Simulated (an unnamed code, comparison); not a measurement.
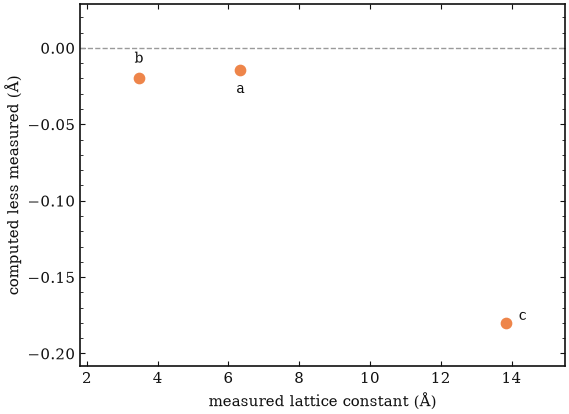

**Figure.** Comparison of calculated and measured values of the lattice constant for MoTe₂ (monoclinic 1T'), space group P2_1/m (No. 11). The deviations are plotted against the measured values.

The measurement: X-ray pair distribution function refinement; powder.

The mean deviation, computed less measured, is −0.07 Å and the mean absolute deviation 0.07 Å; every computed value is too low. The largest miss is that of c: 13.67 computed against 13.85 Å measured. The values, computed (measured): a 6.32 (6.33); b 3.45 (3.47); c 13.67 (13.85).

Method: density functional and related methods for the ideal system with static nuclei, beside a published experiment (unnamed code).

method PBEsol; wave cutoff 420 eV; k mesh 6x10x4.

Keep in mind: about the measurement of a: from a PDF fit at 300 K, no uncertainty given; same cell edge in the same P2_1/m setting; measured at 300 K, computed with static nuclei; about the measurement of b: from a PDF fit at 300 K, no uncertainty given; same cell edge along the unique axis; measured at 300 K, computed with static nuclei; about the measurement of c: from a PDF fit at 300 K, no uncertainty given; same cell edge along the stacking direction; measured at 300 K, computed static, and sensitive to how dispersion is treated.

Notes kept with the whole set of runs made for this paper; some concern runs or levels that aren't shown here:
- Cells, moduli and phonons were computed without spin-orbit coupling.
- Plain PBE (with or without D3, U or spin-orbit coupling) is not among the levels shown.

Cost: 7 of the runs behind this (unnamed code; inputs of 12 atoms) took 11 s to 9.5 min of wall time each (median 1.8 min), on 8 threads of AMD EPYC 7R43 (Zen 3) or Intel Xeon at 2.5 GHz (Skylake/Cascade Lake). Of these: PBEsol single point, 15 s; PBEsol cell relaxation, 5.2 min. The times give a sense of scale, and aren't a controlled comparison. The hosts were shared, and the unnamed code was a development build.
